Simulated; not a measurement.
Ge

```
Ge
1.0
     2.86711    0.00063    0.00062
    -1.43264    2.48380   -0.00040
    -0.00081    0.00002    2.62760
Ge
1
Direct
  0.00000 0.00000 0.00000
```

Space group P6/mmm; a structure from a database of computed crystals, not necessarily the ambient phase.

Level of theory: DFT r2SCAN, scalar-relativistic, plane waves, PAW.

Core electrons are frozen (PAW), and the valence fields are smoothed inside the atomic spheres.

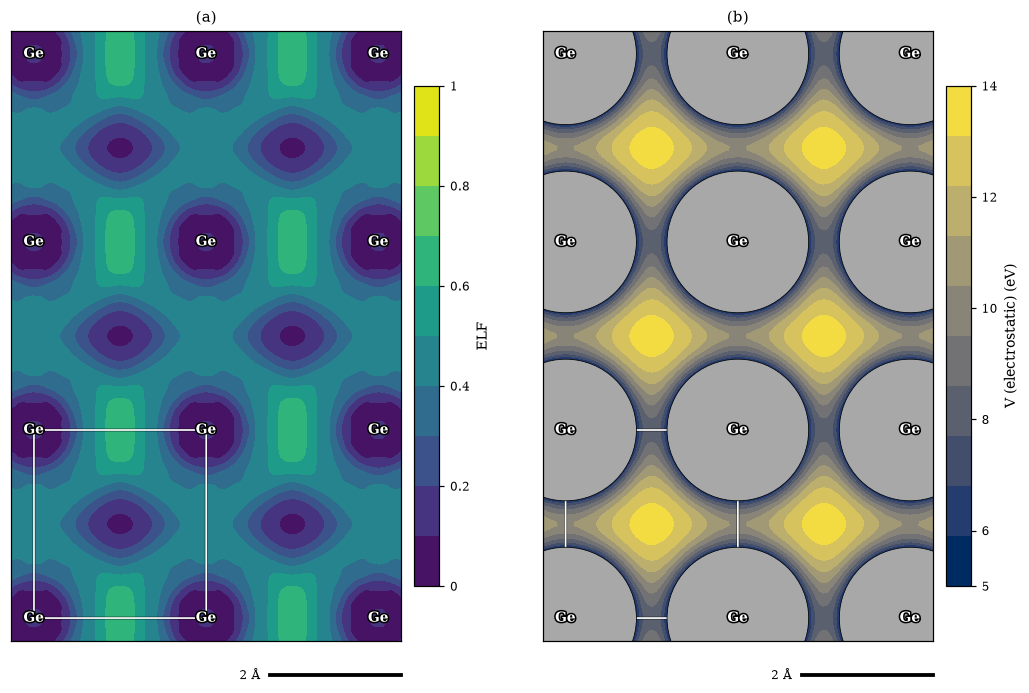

Figure 1. (a) ELF; (b) electrostatic potential energy of an electron on the (11̄0) plane of the conventional cell. Grey discs cover the atomic cores in the potential map.

> Interpret the plot.

Atoms in the plane: Ge.
Ge–Ge (2.63 Å): the ELF peaks at about 0.70 between the atoms.
Ge–Ge (2.87 Å): the ELF is about 0.45 at the midpoint.
Outside the cores the potential energy rises away from the atoms and is highest about 1.9 Å from the nearest atoms; its zero is arbitrary.

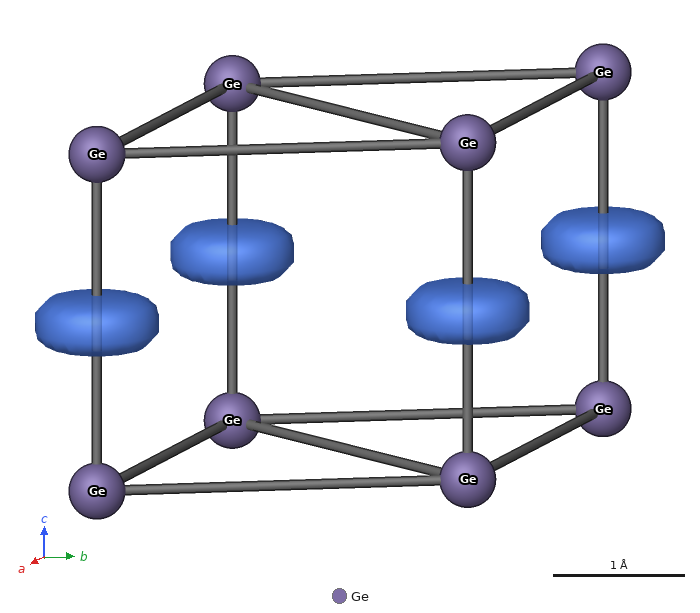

Figure 2. Isosurface of the ELF at 0.6 (blue), seen slightly off an axis. Only the valence region is drawn (cores and ρ < 0.01 e/Å³ removed). Sticks mark near contacts.

> Where are the electrons localised?

The ELF exceeds this value in one region between bonded Ge–Ge atoms, counted in one cell of 1 atoms. Regions shared between cells count once.

> Metal or insulator at this level of theory?

It has no gap at the Fermi level in this calculation.

The r2SCAN cell relaxation behind this took 6.8 min (wall time) on one thread of Intel Xeon at 2.5 GHz (Skylake/Cascade Lake), with a peak memory of 0.7 GiB. Launch command: `dft run input.yaml --threads 1 --pin off --max-ram 2560MiB --backend cpu --events-out ev --progress --plain --runs-dir out`. The host was shared, and the program was a development build.
